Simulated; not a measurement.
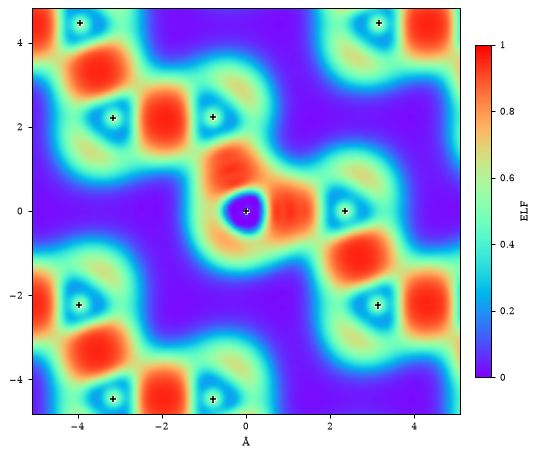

The electron localisation function on a plane through atoms (crosses mark nuclei in the plane).

Theory: DFT PBE, scalar-relativistic, plane waves, PAW.

Candidates:
A. CaMoO4, a = 6.89 Å, b = 6.89 Å, c = 7.47 Å, α = 90.00°, β = 90.00°, γ = 114.28°. Space group I4₁/a; a structure from a database of computed crystals, not necessarily the ambient phase; computed without spin polarisation.
B. Mg16O15 (cell charge +1, with a compensating background) (cell with a defect), a = 7.37 Å, b = 7.37 Å, c = 7.37 Å, α = 109.47°, β = 109.47°, γ = 109.47°. Spin-polarised.
C. Si31P (cell with a defect), a = 9.47 Å, b = 9.47 Å, c = 9.47 Å, α = 109.47°, β = 109.47°, γ = 109.47°. Spin-polarised.

> Which system is this?

Candidate C: Si31P on the (001) plane of the calculation cell, which holds P and Si. Si–P (2.36 Å): the ELF peaks at about 0.95 between the atoms. Si–Si (2.37 Å): the ELF peaks at about 0.95 between the atoms.

Wall times: PBE single point (24 atoms), 2.7 s; PBE relaxation (2 runs, 31 to 32 atoms), 28 to 38 s each. They ran on 8 threads of Arm Neoverse V1 or Arm Neoverse V2. This isn't a like-for-like benchmark. The hosts were shared, and the program was a development build.
